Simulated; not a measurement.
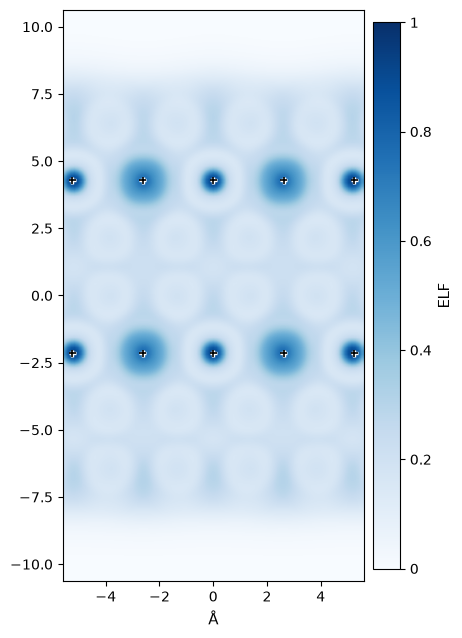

The electron localisation function on a plane through atoms (crosses mark nuclei in the plane).

Computed with an electronic-structure code, DFT PBEsol, scalar-relativistic, plane waves, PAW.

Candidates:
A. SiRh, a = 5.54 Å, b = 3.06 Å, c = 6.37 Å, α = 90.00°, β = 90.00°, γ = 90.00°. Space group Pnma; a cell that goes back to a database of computed crystals (as listed there, or changed since), not necessarily the ambient phase; computed without spin polarisation.
B. Cu3Au (slab), a = 5.25 Å, b = 5.25 Å, c = 27.86 Å, α = 90.00°, β = 90.00°, γ = 120.00°. Computed without spin polarisation.

> Which system is this?

Candidate B: Cu3Au on the (100) plane of the calculation cell, a cut from vacuum to vacuum, which holds Cu and Au. Cu–Au (2.63 Å): the ELF is about 0.25 at the midpoint: no shared electron pair shows on this line.

Of two timed runs behind this (inputs of 8 to 28 atoms), the shorter took 40 s of wall time and the longer 2 min, on 4 threads of AMD EPYC 7R13 (Zen 3) or Intel Xeon Platinum 8488C (Sapphire Rapids). The hosts were shared, and the program was a development build.
